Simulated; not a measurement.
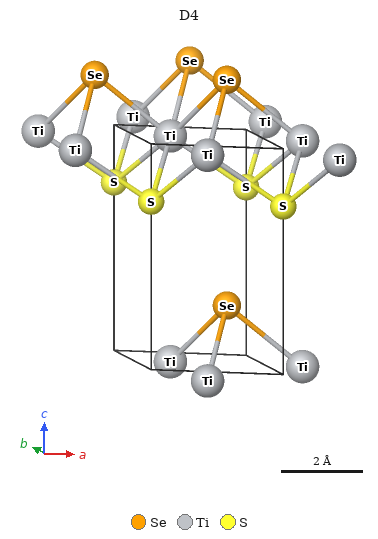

A crystal of TiSeS (set up in P3m1), relaxed (cell and atoms) with several dispersion corrections. The picture shows the result with D4. A ball-and-stick model of the cell of the calculation, seen slightly off an axis.

Computed with an electronic-structure code: PBEsol, built-in PAW. Settings: plane-wave cutoff 420 eV; k-point mesh 9 × 9 × 5; occupations fermi-dirac; smearing width 0.05 eV; no spin polarisation; cell and atoms relaxed; force threshold 0.01 eV/Å.

```tsv
dispersion correction	volume (Å³/atom)	a (Å)	c (Å)
D4	18.730	3.384	5.666
D3(BJ)-ATM	18.134	3.361	5.560
none	?	?	?
D3(BJ)	17.966	3.354	5.534
```

**Fill in the missing row.**

With none the volume is the largest of the series, above D4 (18.730). The calculation gives 19.712 Å³/atom (a = 3.409 Å, c = 5.876 Å). In order of volume: D3(BJ) < D3(BJ)-ATM < D4 < none; the spread is 9.7 %.

Whether another phase lies lower wasn't checked.

Limits of the set-up: without a dispersion correction the spacing of layers or molecules that only dispersion holds together is unreliable.

Cost: 4 timed runs behind this (inputs of 3 atoms) took 24 to 31 s of wall time each, on 2 threads of Arm Neoverse V2. For example: PBEsol cell relaxation, 24 s; PBEsol+D4 cell relaxation, 25 s; PBEsol+D3(BJ) cell relaxation, 31 s. This isn't a like-for-like benchmark. The hosts were shared, and the program was a development build.
